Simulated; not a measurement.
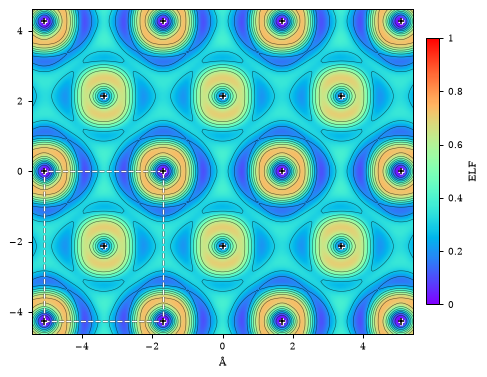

The ELF on a plane through atoms (crosses mark nuclei in the plane).

Method: DFT PBEsol, scalar-relativistic, plane waves, PAW.

Candidates:
A. TiCo2, a = 8.03 Å, b = 4.63 Å, c = 4.63 Å, α = 90.00°, β = 125.26°, γ = 90.00°. Space group Cm; changed on purpose from its base cell (all Ti atoms moved +0.375 Å, as atom 1 towards its neighbour atom 3 (Co) at 2.717 A); not relaxed (largest force 1.7 eV/Å); computed pressure about 6 GPa in this cell; computed without spin polarisation.
B. MgO2, a = 3.17 Å, b = 3.17 Å, c = 10.37 Å, α = 90.00°, β = 90.00°, γ = 120.00°. Space group R-3m; a structure from a database of computed crystals, not necessarily the ambient phase.
C. TaRu, a = 3.02 Å, b = 3.02 Å, c = 3.39 Å, α = 90.00°, β = 90.00°, γ = 90.00°. Space group P4/mmm; computed without spin polarisation.

**Which system is this?**

Candidate C: TaRu on the (11̄0) plane of the conventional cell, which holds Ta and Ru. Ta–Ru (2.73 Å): the ELF is about 0.30 at the midpoint.

Wall time of the runs: PBEsol cell relaxation (3 atoms), 18 s on 4 threads; PBEsol single point (2 runs, 2 to 6 atoms), 6.9 s to 4.7 min each on one thread. They ran on various Arm Neoverse processors. The times give a sense of scale, and aren't a controlled comparison. The hosts were shared with other jobs. The program was a development build.
